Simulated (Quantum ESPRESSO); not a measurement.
# Electronic-structure run of BaF₂ (part 2 of 2)

The same run, continued: BaF₂ (Fm-3m, 3 atoms in the cell); Kohn-Sham DFT of a periodic cell, PBE, PseudoDojo 0.4.1 SR PBE standard, no spin polarisation (Quantum ESPRESSO 7.5); cutoff 1142.88 eV, 8×8×8 k-mesh, fermi-dirac of 0.05 eV. The structure derives from an entry of the Crystallography Open Database.

**Log, continued**
```
   -19.5977 -15.8923 -15.7939  -4.9509  -4.9470  -4.6684   2.0898   2.4350
     2.4809   2.8937   3.0274   3.0853  11.0259  12.7866  13.0313  13.6320
    14.9828  15.8328  17.1471

          k =-0.0884-0.4419 0.4419 (  5233 PWs)   bands (ev):

   -19.5929 -15.8761 -15.8189  -4.9155  -4.9048  -4.7575   2.1878   2.4391
     2.4548   2.9065   2.9096   3.1458  11.1791  12.7140  12.8024  13.5820
    14.8433  16.0843  17.3243

          k = 0.0000-0.3536 0.3536 (  5238 PWs)   bands (ev):

   -19.6351 -15.8271 -15.7968  -4.8455  -4.8300  -4.8196   2.2756   2.2948
     2.3884   2.7165   2.8885   3.2110  11.4321  12.4325  12.8359  13.5082
    14.7169  15.5725  17.3898

          k = 0.5303-0.0000 0.0000 (  5225 PWs)   bands (ev):

   -19.6048 -15.9132 -15.7590  -5.0063  -5.0063  -4.5350   1.8869   2.5226
     2.5226   2.8447   3.0967   3.0967  10.7193  12.6310  13.6330  14.3307
    15.0917  15.0917  18.2702

          k =-0.0884-0.6187 0.6187 (  5243 PWs)   bands (ev):

   -19.5710 -15.9428 -15.7860  -5.0290  -5.0273  -4.5555   1.8194   2.6791
     2.7052   2.9740   2.9819   3.0294  10.6334  12.4621  13.6141  14.4594
    15.1257  16.2272  17.6813

          k = 0.0000-0.5303 0.5303 (  5218 PWs)   bands (ev):

   -19.5661 -15.9164 -15.8221  -4.9931  -4.9863  -4.6472   1.9482   2.6740
     2.6836   2.8653   3.0100   3.0389  10.7862  12.6329  13.1842  13.9245
    14.9892  16.9771  17.9582

          k =-0.7071 0.0000 0.0000 (  5218 PWs)   bands (ev):

   -19.5597 -15.9701 -15.7764  -5.0596  -5.0596  -4.5088   1.7093   2.8590
     2.8590   2.8835   2.8835   3.0706  10.5018  12.2699  13.9326  15.2103
    15.2103  16.1659  18.0849

          k = 0.3536 0.1768 0.0000 (  5232 PWs)   bands (ev):

   -19.6871 -15.7943 -15.7402  -4.8645  -4.8552  -4.6660   2.1433   2.1759
     2.4159   2.4798   3.0440   3.1934  11.2882  12.5026  12.8479  13.5134
    14.7829  15.0537  17.5003

          k =-0.2652-0.4419 0.6187 (  5234 PWs)   bands (ev):

   -19.6242 -15.8578 -15.7842  -4.9294  -4.8577  -4.7283   2.2584   2.3217
     2.3461   2.7765   2.9712   3.1682  11.2733  12.7293  12.8774  13.4122
    14.8671  15.5295  17.2238

          k =-0.1768-0.3536 0.5303 (  5242 PWs)   bands (ev):

   -19.5973 -15.8854 -15.8021  -4.9554  -4.8065  -4.8058   2.2286   2.3763
     2.4090   2.9048   2.9780   3.1153  11.2609  12.7019  12.7932  13.5332
    14.9199  15.8036  17.1559

          k =-0.1768-0.5303 0.7071 (  5231 PWs)   bands (ev):

   -19.5980 -15.8981 -15.7867  -5.0094  -4.9425  -4.6129   1.9949   2.5042
     2.5234   2.8604   3.0079   3.1213  10.8558  12.7993  13.2599  13.7164
    15.0626  15.7738  17.8196

          k =-0.0884-0.4419 0.6187 (  5232 PWs)   bands (ev):

   -19.5708 -15.8999 -15.8312  -5.0389  -4.8882  -4.6923   2.0116   2.5782
     2.6575   2.9064   2.9853   3.0488  10.8548  12.8178  13.0706  13.5740
    15.0982  16.9207  17.3565

          k = 0.0000-0.3536 0.5303 (  5230 PWs)   bands (ev):

   -19.5819 -15.8608 -15.8523  -5.0068  -4.8011  -4.7922   2.1255   2.4930
     2.5606   2.8845   2.9267   3.1250  11.0100  12.8373  13.0543  13.2857
    14.9834  16.4661  17.7904

          k =-0.7071 0.1768-0.0000 (  5242 PWs)   bands (ev):

   -19.5597 -15.9426 -15.8057  -5.0678  -4.9784  -4.5889   1.8344   2.7665
     2.8580   2.8756   2.8800   3.0483  10.6352  12.4895  13.4862  14.1872
    15.2205  17.2746  17.9389

          k =-0.7071 0.3536 0.0000 (  5220 PWs)   bands (ev):

   -19.5596 -15.8750 -15.8750  -5.0759  -4.7831  -4.7831   2.0047   2.6041
     2.8623   2.8623   2.9088   3.0181  10.8021  13.0500  13.1412  13.1412
    15.2308  17.9168  18.1213

     the Fermi energy is     6.7174 ev

!    total energy              =    -155.31490213 Ry
     estimated scf accuracy    <          1.8E-11 Ry
     smearing contrib. (-TS)   =       0.00000000 Ry
     internal energy E=F+TS    =    -155.31490213 Ry

     The total energy is F=E-TS. E is the sum of the following terms:
     one-electron contribution =     -55.84604891 Ry
     hartree contribution      =      42.00313091 Ry
     xc contribution           =     -35.71177054 Ry
     ewald contribution        =    -105.76021360 Ry

     convergence has been achieved in  10 iterations

     Forces acting on atoms (cartesian axes, Ry/au):

     atom    1 type  1   force =     0.00000000   -0.00000000    0.00000000
     atom    2 type  2   force =     0.00000000   -0.00000000    0.00000000
     atom    3 type  2   force =    -0.00000000    0.00000000   -0.00000000

     Total force =     0.000000     Total SCF correction =     0.000000

     Computing stress (Cartesian axis) and pressure

          total   stress  (Ry/bohr**3)                   (kbar)     P=       16.58
   0.00011268   0.00000000   0.00000000           16.58        0.00        0.00
   0.00000000   0.00011268   0.00000000            0.00       16.58        0.00
   0.00000000   0.00000000   0.00011268            0.00        0.00       16.58

=------------------------------------------------------------------------------=
   JOB DONE.
=------------------------------------------------------------------------------=
```

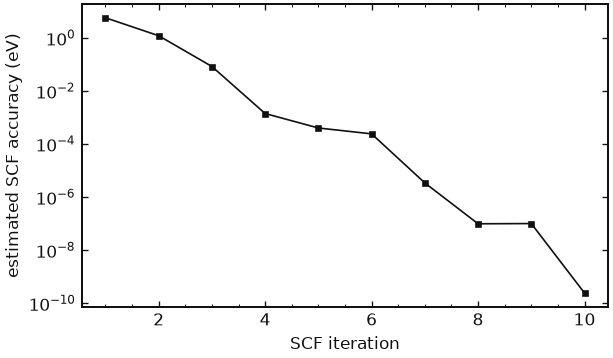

Fig. 1: Convergence of the self-consistent field: estimated SCF accuracy against the iteration. The field takes 10 iterations in all.

This output came from the following input.

**The input**
```
&CONTROL
  calculation = 'scf'
  prefix = 'pwscf'
  outdir = './tmp'
  pseudo_dir = './pseudo'
  tprnfor = .true.
  tstress = .true.
  disk_io = 'low'
/
&SYSTEM
  ibrav = 0
  nat = 3
  ntyp = 2
  ecutwfc = 84
  nbnd = 19
  occupations = 'smearing'
  smearing = 'fd'
  degauss = 0.00367493
/
&ELECTRONS
  conv_thr = 6d-10
  electron_maxstep = 120
  mixing_beta = 0.5
/
ATOMIC_SPECIES
Ba   137.3270 Ba.upf
F     18.9984 F.upf
CELL_PARAMETERS angstrom
   0.0000000000    3.1000500000    3.1000500000
   3.1000500000    0.0000000000    3.1000500000
   3.1000500000    3.1000500000    0.0000000000
ATOMIC_POSITIONS angstrom
Ba     0.0000000000    0.0000000000    0.0000000000
F      4.6500750000    4.6500750000    4.6500750000
F      1.5500250000    1.5500250000    1.5500250000
K_POINTS automatic
8 8 8 0 0 0
```

**File bands.in**
```
&CONTROL
  calculation = 'bands'
  prefix = 'pwscf'
  outdir = './tmp'
  pseudo_dir = './pseudo'
  disk_io = 'low'
  verbosity = 'high'
/
&SYSTEM
  ibrav = 0
  nat = 3
  ntyp = 2
  ecutwfc = 84
  nbnd = 19
  occupations = 'smearing'
  smearing = 'fd'
  degauss = 0.00367493
/
&ELECTRONS
  conv_thr = 1d-08
  electron_maxstep = 120
  mixing_beta = 0.5
  diago_full_acc = .true.
  startingwfc = 'random'
/
ATOMIC_SPECIES
Ba   137.3270 Ba.upf
F     18.9984 F.upf
CELL_PARAMETERS angstrom
   0.0000000000    3.1000500000    3.1000500000
   3.1000500000    0.0000000000    3.1000500000
   3.1000500000    3.1000500000    0.0000000000
ATOMIC_POSITIONS angstrom
Ba     0.0000000000    0.0000000000    0.0000000000
F      4.6500750000    4.6500750000    4.6500750000
F      1.5500250000    1.5500250000    1.5500250000
K_POINTS crystal
60
 0.0000000000  0.0000000000  0.0000000000 1
 0.0625000000  0.0000000000  0.0625000000 1
 0.1250000000  0.0000000000  0.1250000000 1
 0.1875000000  0.0000000000  0.1875000000 1
 0.2500000000  0.0000000000  0.2500000000 1
 0.3125000000  0.0000000000  0.3125000000 1
 0.3750000000  0.0000000000  0.3750000000 1
 0.4375000000  0.0000000000  0.4375000000 1
 0.5000000000  0.0000000000  0.5000000000 1
 0.5000000000  0.0625000000  0.5625000000 1
 0.5000000000  0.1250000000  0.6250000000 1
 0.5000000000  0.1875000000  0.6875000000 1
 0.5000000000  0.2500000000  0.7500000000 1
 0.4375000000  0.3125000000  0.7500000000 1
 0.3750000000  0.3750000000  0.7500000000 1
 0.3375000000  0.3375000000  0.6750000000 1
 0.3000000000  0.3000000000  0.6000000000 1
 0.2625000000  0.2625000000  0.5250000000 1
 0.2250000000  0.2250000000  0.4500000000 1
 0.1875000000  0.1875000000  0.3750000000 1
 0.1500000000  0.1500000000  0.3000000000 1
 0.1125000000  0.1125000000  0.2250000000 1
 0.0750000000  0.0750000000  0.1500000000 1
 0.0375000000  0.0375000000  0.0750000000 1
 0.0000000000  0.0000000000  0.0000000000 1
 0.0625000000  0.0625000000  0.0625000000 1
 0.1250000000  0.1250000000  0.1250000000 1
 0.1875000000  0.1875000000  0.1875000000 1
 0.2500000000  0.2500000000  0.2500000000 1
 0.3125000000  0.3125000000  0.3125000000 1
 0.3750000000  0.3750000000  0.3750000000 1
 0.4375000000  0.4375000000  0.4375000000 1
 0.5000000000  0.5000000000  0.5000000000 1
 0.5250000000  0.4500000000  0.5250000000 1
 0.5500000000  0.4000000000  0.5500000000 1
 0.5750000000  0.3500000000  0.5750000000 1
 0.6000000000  0.3000000000  0.6000000000 1
 0.6250000000  0.2500000000  0.6250000000 1
 0.5833333333  0.2500000000  0.6666666667 1
 0.5416666667  0.2500000000  0.7083333333 1
 0.5000000000  0.2500000000  0.7500000000 1
 0.5000000000  0.2857142857  0.7142857143 1
 0.5000000000  0.3214285714  0.6785714286 1
 0.5000000000  0.3571428571  0.6428571429 1
 0.5000000000  0.3928571429  0.6071428571 1
 0.5000000000  0.4285714286  0.5714285714 1
 0.5000000000  0.4642857143  0.5357142857 1
 0.5000000000  0.5000000000  0.5000000000 1
 0.4821428571  0.4821428571  0.5357142857 1
 0.4642857143  0.4642857143  0.5714285714 1
 0.4464285714  0.4464285714  0.6071428571 1
 0.4285714286  0.4285714286  0.6428571429 1
 0.4107142857  0.4107142857  0.6785714286 1
 0.3928571429  0.3928571429  0.7142857143 1
 0.3750000000  0.3750000000  0.7500000000 1
 0.6250000000  0.2500000000  0.6250000000 1
 0.5937500000  0.1875000000  0.5937500000 1
 0.5625000000  0.1250000000  0.5625000000 1
 0.5312500000  0.0625000000  0.5312500000 1
 0.5000000000  0.0000000000  0.5000000000 1
```

Run as:
```bash
OMP_NUM_THREADS=1 pw.x -in pw.in > pw.out
OMP_NUM_THREADS=1 pw.x -in bands.in > bands.out
```

**Summary**

```json
{"quantity": "outcome", "value": "converged"}
{"quantity": "space group (tolerance 0.01 Å)", "value": "Fm-3m (225)"}
{"quantity": "electrons treated", "value": "24"}
{"quantity": "free energy", "value": "−2113.1669 eV"}
{"quantity": "Fermi energy", "value": "6.717 eV"}
{"quantity": "gap on the k-point mesh", "value": "6.81 eV"}
{"quantity": "gap on the band path", "value": "6.81 eV"}
{"quantity": "pressure", "value": "1.66 GPa"}
{"quantity": "largest force (length of the vector)", "value": "under 0.001 eV/Å"}
{"quantity": "hardware", "value": "1 thread of Arm Neoverse V2, 24 GiB of memory available, shared host"}
{"quantity": "wall time", "value": "2 min"}
{"quantity": "peak memory", "value": "0.13 GiB"}
```
